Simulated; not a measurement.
# Run report: LiBr, geometry relaxation

- system: LiBr (6 atoms in the cell)
- method: DFT PBEsol, scalar-relativistic, plane waves, PAW, no spin polarisation

The structure derives from a Materials Project entry. It belongs to a series of runs on one base structure; here: 0 of 3 Li sites taken by K, cell and atoms relaxed.

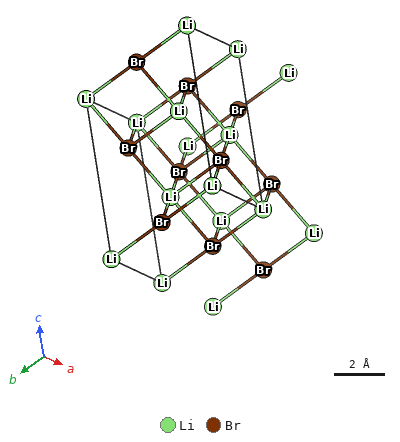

Figure 1. The input geometry (ball-and-stick view of the cell of the calculation, repeated 2 × 1 × 1, seen at an oblique angle). Near neighbours in the crystal (not all of them lie inside the picture): Li has 6 Br at 2.71 Å; Br has 6 Li at 2.71 Å.

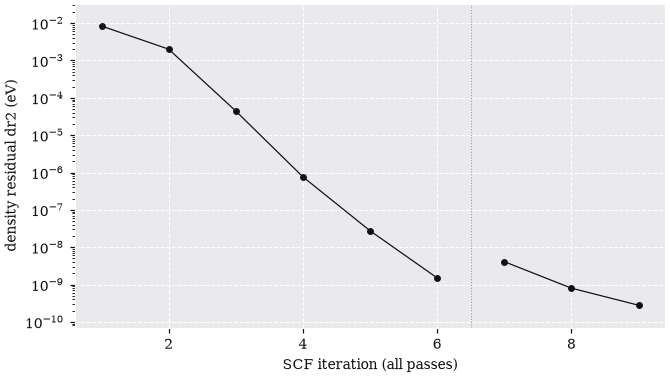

Figure 2. Convergence of the self-consistent field: density residual dr2 against the SCF iteration. The dotted lines part the SCF passes of the relaxation: geometry steps, rejected trials and re-solves on a re-selected basis. The passes take 6 and 3 iterations.

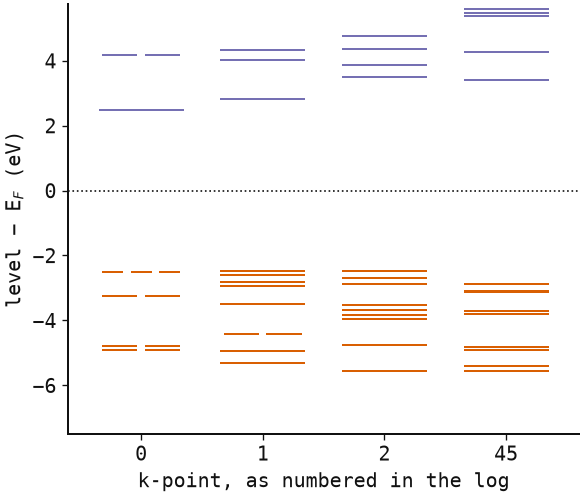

Figure 3. Kohn–Sham levels near the Fermi level (dotted) at the few k-points that the log prints; levels within 0.02 eV of each other stand side by side. Among these points the highest filled and lowest empty levels are 4.98 eV apart, which is the gap on the mesh.

These pictures come from the run below.

## Input file
```yaml
crystal:
  lattice:
    - [-2.7059923315, -2.7059923315, 0.0]
    - [0.0, 0.0, 5.411984663]
    - [-2.7059923315, 5.411984663, -2.7059923315]
  atoms:
    - { symbol: Li, position: [0.6666666667, 0.6666666667, 0.3333333333] }
    - { symbol: Li, position: [1.0, 0.0, 0.0] }
    - { symbol: Li, position: [0.3333333333, 0.3333333333, 0.6666666667] }
    - { symbol: Br, position: [0.0, 0.5, 1.0] }
    - { symbol: Br, position: [0.3333333333, 0.8333333333, 0.6666666667] }
    - { symbol: Br, position: [0.6666666667, 0.1666666667, 0.3333333333] }
basis:
  ecutwfc: 420
kpoints:
  mp_grid: { grid: [6, 6, 6] }
hamiltonian:
  xc: pbesol
scf:
  occupations: { method: gaussian, width: 0.02 }
output:
  forces: true
  stress: true
  eigenvalues: true
relax:
  adjacent_minimum: "off"
  f_tol: 0.015
  max_steps: 60
  cell: { stress_tol: 0.15 }
```

Launched with:
```bash
dft run input.yaml --threads 1 --pin off --max-ram 2560MiB --backend cpu --events-out ev --progress --plain --runs-dir out
```

## Output
```
Engine: dft, aarch64-unknown-linux-gnu
Pseudopotentials: kind: paw
Pseudopotential: Li, paw, valence charge 3, recommended cutoff 420 eV (normal), Li.paw
Pseudopotential: Br, paw, valence charge 7, recommended cutoff 420 eV (normal), Br.paw
Functional definition: PBEsol
  exchange = pbesol_x
  correlation = pbesol_c
Crystal: 6 atoms, lattice volume = 118.886 Å³
Basis set: ecut = 420 eV, 2301 PW (Γ), exchange–correlation on 54×80×90 points (8 copies of the dense FFT grid, shifted against one another)
Bands: 21, of which v1, the nominal top of the filled ones, is band 15 counted from 1 (14 counted from 0)
Symmetry: 24 space group operations
Space group: Fm-3m (ITA 225), of the structure as read, at distance tolerance 4.9e-5 Å
k-points: 46 of 216
Non-local potential: Li, projectors of the file, l = 0: 3, l = 1: 2, l = 2: 1
Non-local potential: Br, projectors of the file, l = 0: 2, l = 1: 2, l = 2: 2
PAW form: soft (Blöchl's): semilocal exchange-correlation on the pseudo side does not see the compensation charge
PAW frozen core: Br, regenerated for the run's functional, and the local potential with it (the file was generated under x = pbe(κ = 0.804, μ = 0.2195149727645171), c = pbe(β = 0.06672455060314922))
PAW one-centre angular grid: Li, 110 points (default); XC on 64 Gauss nodes
PAW one-centre angular grid: Br, 110 points (default); XC on 64 Gauss nodes
Initial density: superposition of atomic densities (neutral atoms: chi_scale 0, normalization atom), corrected by the library's trained network
Initial wavefunctions: pseudopotential atomic-orbital guess
Functional: x = pbesol(κ = 0.804, μ = 0.12345679012345678), c = pbesol(β = 0.046)
SCF iter   1: F=—  HF=-8827.764296 eV  |F-HF|=—  |Δ(HF+E_count)|=         —  Δρ=2.31e-3  dr2=8.38e-3  ethr=1.77e-3  ⟨swp⟩=8.1  Hψ=5394  notcnv=0
preconditioner: auto → Resta (q_TF=auto, 2.169 Å⁻¹)  ε∞=3.0  [insulator: Δε(μ)=4.966 eV  Ē_g=11.827 eV  σ=0.020 eV  W_gap=1.00  n_scr=18 (ndim 8)  ℏωp=16.7 eV  f_vac=0.000  D(μ)=0.00/eV (n_scr^D=0)  ε∞_Penn≈3.0]
SCF iter   2: F=—  HF=-8827.761872 eV  |F-HF|=—  |Δ(HF+E_count)|=   2.42e-3  Δρ=1.18e-3  dr2=2.01e-3  ethr=2.79e-5  ⟨swp⟩=2.8  Hψ=2168  notcnv=0  defer=48
SCF iter   3: F=—  HF=-8827.761544 eV  |F-HF|=—  |Δ(HF+E_count)|=   3.28e-4  Δρ=2.30e-4  dr2=4.43e-5  ethr=6.71e-6  ⟨swp⟩=2.0  Hψ=1693  notcnv=0  defer=48
SCF iter   4: F=—  HF=-8827.761606 eV  |F-HF|=—  |Δ(HF+E_count)|=   6.24e-5  Δρ=2.66e-5  dr2=7.65e-7  ethr=1.48e-7  ⟨swp⟩=2.8  Hψ=1594  notcnv=0  defer=48
iter 5 did not close the SCF: its close was put off for the readings that it lacked (scf_convergence_deferred on its scf_iter line)
SCF iter   5: F=-8827.761607 eV  HF=-8827.761607 eV  |F-HF|=4.25e-8  |Δ(HF+E_count)|=   3.39e-7  Δρ=6.37e-6  dr2=2.75e-8  ethr=2.55e-9  ⟨swp⟩=2.1  Hψ=1441  notcnv=0  defer=48
SCF iter   6: F=-8827.761607 eV  HF=-8827.761607 eV  |F-HF|=2.86e-9  |Δ(HF+E_count)|=   4.62e-8  Δρ=1.35e-6  dr2=1.50e-9  ethr=9.15e-11  ⟨swp⟩=6.7  Hψ=4271  notcnv=0
SCF 1 converged in 6 iterations: F = -8827.761607 eV  dr2 = 1.50e-9
  greatest PAW one-centre occupation: 0.999 electrons in one spin orbital (limit 2), on the Li atom at site 2 (counted from 0), in its partial waves of l = 0
relax step   1: F+E_penalty+E_count = -8827.76160678 eV  Δ(F+E_penalty+E_count) = +0.000e0 eV  max|allowed force component| = 1.515e-25 eV/Å  Δτ_max = 0.0000 Å  P = -0.015 GPa  Ω = 118.886 Å³  (6 SCF iters, dr2 threshold 1.00e-7 eV, accepted)
Initial density: handed on by an earlier stage of this run
Initial wavefunctions: pseudopotential atomic-orbital guess (no wavefunctions were taken with the density)
iter 1 solved again at ethr=2.69e-7 eV; its pass at ethr=3.10e-3 eV (dr2=8.06e-5 eV) is discarded
SCF iter   1: F=—  HF=-8827.761585 eV  |F-HF|=—  |Δ(HF+E_count)|=         —  Δρ=1.77e-6  dr2=4.09e-9  ethr=2.69e-7  ⟨swp⟩=3.5  Hψ=7994  notcnv=0
eigensolver tolerance schedule: the retry pair's looser diagonalisation over-reported the residual by 19702.42 of it (diagonalisation noise at an unbounded share of the residual, at the tolerance the schedule requests for it); recorded, not acted on — ethr = c·dr2/N_el stays at c = 1.0e-1
preconditioner: auto → Resta (q_TF=auto, 2.169 Å⁻¹)  ε∞=3.0  [insulator: Δε(μ)=4.979 eV  Ē_g=11.849 eV  σ=0.020 eV  W_gap=1.00  n_scr=18 (ndim 8)  ℏωp=16.7 eV  f_vac=0.000  D(μ)=0.00/eV (n_scr^D=0)  ε∞_Penn≈3.0]
SCF iter   2: F=—  HF=-8827.761607 eV  |F-HF|=—  |Δ(HF+E_count)|=   2.20e-5  Δρ=9.26e-7  dr2=7.98e-10  ethr=1.36e-11  ⟨swp⟩=4.0  Hψ=2467  notcnv=0
SCF iter   3: F=-8827.761607 eV  HF=-8827.761607 eV  |F-HF|=5.66e-10  |Δ(HF+E_count)|=  7.73e-10  Δρ=5.59e-7  dr2=2.79e-10  ethr=1.80e-12  ⟨swp⟩=5.9  Hψ=3846  notcnv=0
SCF 2 converged in 3 iterations: F = -8827.761607 eV  dr2 = 2.79e-10
relax step   2: F+E_penalty+E_count = -8827.76160678 eV  Δ(F+E_penalty+E_count) = -3.747e-10 eV  max|allowed force component| = 2.608e-26 eV/Å  Δτ_max = 0.0000 Å  P = -0.015 GPa  Ω = 118.886 Å³  stress off target by 1.75e-2 GPa  SCF on the basis re-selected at this cell (its energy is not comparable with the rows above)  (3 SCF iters)
basis re-selected at this cell: Δ(F+E_penalty+E_count) = -3.747e-10 eV, ΔP = -0.000 GPa vs the last step (what re-selecting the basis moved, of the pressure what is left beyond the Pulay correction that the steps carried, after the strain that the cell walked since its last selection, with what the two solves' SCF thresholds leave and, on support functions, any second-order correction that the steps lacked; it is no measure of the basis error at this ecutwfc). This SCF's stress stands 1.75e-2 GPa from its target on what of the cell is left free (relax.cell.stress_tol is 1.50e-1 GPa) and its largest allowed force component is 2.61e-26 eV/Å (relax.f_tol is 1.50e-2 eV/Å): within both
SCF converged after 3 iterations
Free energy (F): -8827.761607 eV
Harris-Foulkes:  -8827.761607 eV  (|F-HF|=5.66e-10)
Internal energy: -8827.761607 eV  (E = F + TS)
E sigma→0 (E₀):  -8827.761607 eV
Fermi energy:    4.890787 eV
--- Per-component energies (eV) ---
  E_band       = -294.466209
  E_kinetic    = 467.943101
  E_local      = -907.874024  (includes V_loc(G=0)·N_el)
  E_nonlocal   = 112.589066
  E_hartree    = 229.645855
  E_xc         = -819.091008
  E_vxc        = -356.267868  (∫ρ·V_xc dr)
  E_paw        = -6667.279878  (= ΣΔE_a)
  E_vpaw       = -70.148150  (= ΣTr[D̂ρ^β])
  E_aug_tail   = 0.000053  (compensation charges beyond the density's cutoff)
  E_ewald      = -1243.971583
  E_core_change = 0.276811  (= ΣΔE_core)
  E_smearing   = -0.000000  (= −TS)
  E_closure    = -0.000000  (closes the sum)
  Σ components = -8827.761607   (vs F -8827.761607, Δ=0.00e0)
--- Forces (eV/Å), atoms counted from 1 ---
  atom   1  Li    -0.00000000    -0.00000000     0.00000000
  atom   2  Li     0.00000000     0.00000000     0.00000000
  atom   3  Li     0.00000000     0.00000000     0.00000000
  atom   4  Br     0.00000000     0.00000000     0.00000000
  atom   5  Br    -0.00000000    -0.00000000     0.00000000
  atom   6  Br    -0.00000000    -0.00000000     0.00000000
  max |Σ_I F_I| component: 5.03e-26 eV/Å
--- Stress (GPa, compression-positive) ---
       -0.013926       0.003112       0.000000
        0.003112      -0.013926      -0.000000
        0.000000      -0.000000      -0.017538
  P = ⅓ Tr σ = -0.0151 GPa (-0.151 kbar)
--- Band table (eV; the first three rows and the last of 46) ---
  k-point 0: bands = ["-41.2372", "-41.2354", "-41.2354", "-11.2367", "-10.5387", "-10.5387", "-0.0316", "-0.0316", "0.0912", "0.0912", "1.6513", "1.6513", "2.3966", "2.3967", "2.3967", "7.3801", "9.0747", "9.0747", "11.8841", "11.8841", "12.0286"]
  k-point 1: bands = ["-41.2371", "-41.2356", "-41.2353", "-11.1983", "-10.6323", "-10.4930", "-0.4299", "-0.0435", "0.4784", "0.4788", "1.3870", "1.9420", "2.0646", "2.3038", "2.4014", "7.7141", "8.9213", "9.2229", "10.7961", "11.3337", "11.8386"]
  k-point 2: bands = ["-41.2368", "-41.2360", "-41.2353", "-11.0910", "-10.7730", "-10.4785", "-0.6813", "0.1456", "0.9302", "1.0437", "1.2061", "1.3510", "2.0270", "2.1892", "2.3979", "8.3967", "8.7629", "9.2535", "9.6467", "11.1056", "11.3931"]
  k-point 45: bands = ["-41.2357", "-41.2356", "-41.2353", "-10.6746", "-10.6121", "-10.4892", "-0.6810", "-0.5050", "-0.0090", "0.0807", "1.0823", "1.1923", "1.7748", "1.7970", "2.0256", "8.3041", "9.1723", "10.2715", "10.3672", "10.4718", "10.6832"]
--- Relaxed structure (1 steps of the walk, 1 accepted, 1 SCFs on fresh bases) ---
  F+E_penalty+E_count = -8827.76160678 eV   max|allowed force component| = 2.608e-26 eV/Å   (the final SCF, on the basis selected at the relaxed cell)
  cell:  # Å, volume = 118.8861 Å³
    - [-2.7059923315, -2.7059923315, 0.0]
    - [0.0, 0.0, 5.411984663]
    - [-2.7059923315, 5.411984663, -2.7059923315]
  atoms:
    - { symbol: Li, position: [0.6666666666666667, 0.6666666666666667, 0.33333333333333337] }
    - { symbol: Li, position: [1.0, 0.0, 0.0] }
    - { symbol: Li, position: [0.33333333333333337, 0.33333333333333337, 0.6666666666666667] }
    - { symbol: Br, position: [0.0, 0.5, 1.0] }
    - { symbol: Br, position: [0.33333333333333337, 0.8333333333333334, 0.6666666666666667] }
    - { symbol: Br, position: [0.6666666666666667, 0.16666666666666669, 0.33333333333333337] }
```

## Trajectory as extended XYZ (Å, eV, eV/Å), 2 frames, from step=1 to step=2
```
6
Lattice="-2.7060 -2.7060 0.0000 0.0000 0.0000 5.4120 -2.7060 5.4120 -2.7060" Properties=species:S:1:pos:R:3:forces:R:3 step=1 energy=-8827.76161 pressure_GPa=-0.02
Li   -2.7060    0.0000    2.7060    0.0000   0.0000   0.0000
Li   -2.7060   -2.7060    0.0000    0.0000   0.0000   0.0000
Li   -2.7060    2.7060    0.0000    0.0000   0.0000   0.0000
Br   -2.7060    5.4120    0.0000    0.0000   0.0000   0.0000
Br   -2.7060    2.7060    2.7060    0.0000   0.0000   0.0000
Br   -2.7060    0.0000    0.0000    0.0000   0.0000   0.0000
6
Lattice="-2.7060 -2.7060 0.0000 0.0000 0.0000 5.4120 -2.7060 5.4120 -2.7060" Properties=species:S:1:pos:R:3:forces:R:3 step=2 energy=-8827.76161 pressure_GPa=-0.02
Li   -2.7060    0.0000    2.7060    0.0000   0.0000   0.0000
Li   -2.7060   -2.7060    0.0000    0.0000   0.0000   0.0000
Li   -2.7060    2.7060    0.0000    0.0000   0.0000   0.0000
Br   -2.7060    5.4120    0.0000    0.0000   0.0000   0.0000
Br   -2.7060    2.7060    2.7060    0.0000   0.0000   0.0000
Br   -2.7060    0.0000    0.0000    0.0000   0.0000   0.0000
```

## Key numbers

```json
{"quantity": "outcome", "value": "converged"}
{"quantity": "space group (tolerance 0.01 Å)", "value": "Fm-3m (225)"}
{"quantity": "electrons treated", "value": "30"}
{"quantity": "free energy", "value": "−8827.7616 eV"}
{"quantity": "Fermi energy", "value": "4.891 eV"}
{"quantity": "gap on the k-point mesh", "value": "4.98 eV"}
{"quantity": "pressure", "value": "−0.02 GPa"}
{"quantity": "final volume", "value": "118.89 Å³"}
{"quantity": "largest force (length of the vector) at the end", "value": "under 0.001 eV/Å"}
{"quantity": "final cell", "value": "a = 3.827 Å, b = 5.412 Å, c = 6.628 Å, α = 114.09°, β = 106.78°, γ = 90.00°"}
{"quantity": "hardware", "value": "1 thread of Arm Neoverse V1, 24 GiB of memory available, shared host"}
{"quantity": "wall time", "value": "14 s"}
{"quantity": "peak memory", "value": "0.4 GiB"}
```
